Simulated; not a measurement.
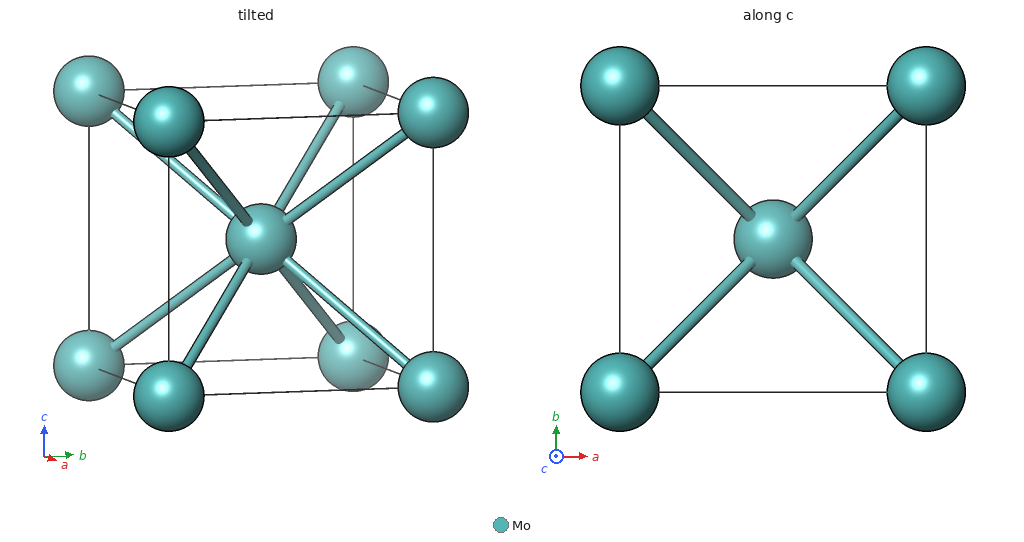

Shown here is a ball-and-stick view of the crystal, taken slightly off an axis and along the c axis. One conventional unit cell is framed, with atoms on its boundary repeated. Cell: a = 3.131 Å, b = 3.131 Å, c = 3.131 Å, α = 90.00°, β = 90.00°, γ = 90.00°.

The element is molybdenum. Its lattice is body-centred cubic, its space group Im-3m (No. 229). It belongs to the family called body-centred cubic (W type). The cell holds two atoms. Each Mo has eight Mo in a cubic arrangement at about 2.7 Å. Not all metal-metal contacts are counted. The bonds build a three-dimensional framework.

The structure comes from a structure as deposited in the Crystallography Open Database. It was relaxed with the program, DFT PBE, scalar-relativistic, plane waves, PAW under a constraint or pressure on the cell, so some stress remains.

At this level of theory the cell isn't at rest (compressed, at 8 GPa), so its distances can differ from those at equilibrium, the more so the softer the solid.

Cost: the PBE cell relaxation behind this needed 9.9 s of wall time on one thread of Intel Xeon Platinum 8488C (Sapphire Rapids), with a peak memory of 0.4 GiB. The host was shared, and the program was a development build.
